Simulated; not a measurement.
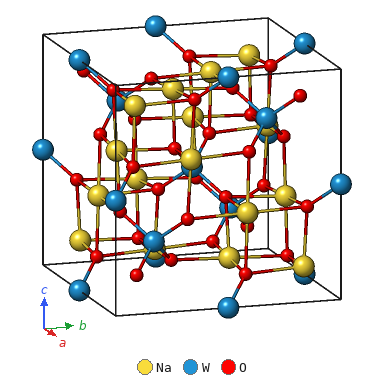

System: Na₂WO₄, space group Fd-3m (No. 227). The picture shows the conventional cell.

Input file:
```
crystal:
  lattice:
    - [0.0, 4.5548923747, 4.5548923747]
    - [4.5548923747, 0.0, 4.5548923747]
    - [4.5548923747, 4.5548923747, 0.0]
  atoms:
    - { symbol: Na, position: [0.625, 0.625, 0.625] }
    - { symbol: Na, position: [0.125, 0.625, 0.625] }
    - { symbol: Na, position: [0.625, 0.625, 0.125] }
    - { symbol: Na, position: [0.625, 0.125, 0.625] }
    - { symbol: W, position: [0.0, 0.0, 0.0] }
    - { symbol: W, position: [0.25, 0.25, 0.25] }
    - { symbol: O, position: [0.8867193672, 0.8867193672, 0.8867193672] }
    - { symbol: O, position: [0.9101581017, 0.3632806328, 0.3632806328] }
    - { symbol: O, position: [0.8867193672, 0.8867193672, 0.3398418983] }
    - { symbol: O, position: [0.3632806328, 0.9101581017, 0.3632806328] }
    - { symbol: O, position: [0.3398418983, 0.8867193672, 0.8867193672] }
    - { symbol: O, position: [0.3632806328, 0.3632806328, 0.3632806328] }
    - { symbol: O, position: [0.8867193672, 0.3398418983, 0.8867193672] }
    - { symbol: O, position: [0.3632806328, 0.3632806328, 0.9101581017] }
basis:
  ecutwfc: 420
kpoints:
  mp_grid: { grid: [4, 4, 4] }
hamiltonian:
  xc: pbesol
scf:
  occupations: { method: fixed }
output:
  eigenvalues: true
phonons:
  method: dfpt
  dielectric: true
  rigid_motions: translations
```

Launched with:
```bash
dft run input.yaml --threads 4 --pin off --max-ram 12288MiB --backend cpu --events-out ev --progress --plain --runs-dir out
```

Computed with an electronic-structure code: infrared-active and silent optical phonons at the zone centre of an insulator with atoms at rest in the given cell, intensity summed over the level, zero macroscopic field, imaginary frequencies are negative; PAW. Level: PBEsol, no spin polarisation.

| setting | value |
| --- | --- |
| wave cutoff | 420 eV |
| k mesh | 4×4×4 |
| occupations | fixed |
| pressure | 0 GPa |

Predict the infrared spectrum of the zone-centre phonons.

The strongest infrared line is at 822.1 cm⁻¹, followed by 288.4 (19 % of it), 218.9 (17 % of it) and 162.1 (8 % of it).

| frequency (cm⁻¹) | degeneracy | infrared ((D/Å)²/amu) |
| --- | --- | --- |
| 88.8 | 3 | 0 |
| 120.3 | 3 | 0 |
| 162.1 | 3 | 6.89 |
| 165.4 | 3 | 0 |
| 195.3 | 2 | 0 |
| 218.9 | 3 | 13.7 |
| 230.5 | 3 | 0 |
| 277.4 | 1 | 0 |
| 288.4 | 3 | 15.8 |
| 306.6 | 2 | 0 |
| 364.3 | 3 | 0 |
| 371.3 | 2 | 0 |
| 807.4 | 3 | 0 |
| 822.1 | 3 | 81.4 |
| 920.2 | 1 | 0 |
| 925.0 | 1 | 0 |

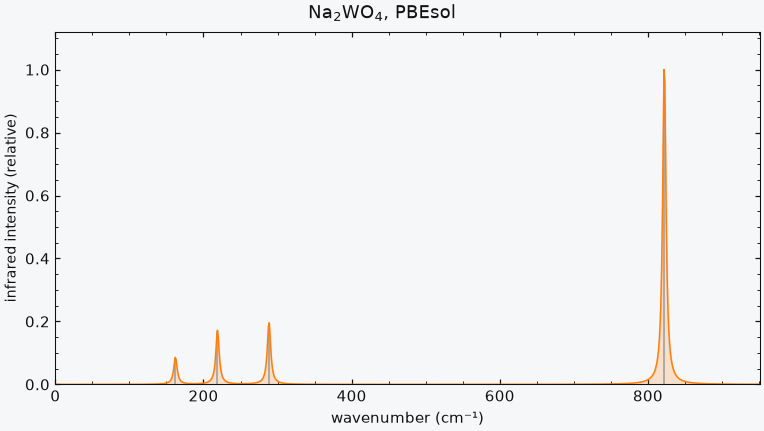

Lines are broadened by Lorentzians of 5.4 cm⁻¹ full width; the spectrum is scaled to its strongest line. These are zero-field (TO) frequencies; inactive modes don't show.

Time and hardware: the PBEsol phonon run behind this took 46 s on 4 threads of Intel Xeon Platinum 8581C (Emerald Rapids), with a peak memory of 1.8 GiB. The host was shared, so the time is rough. The program was a development build.
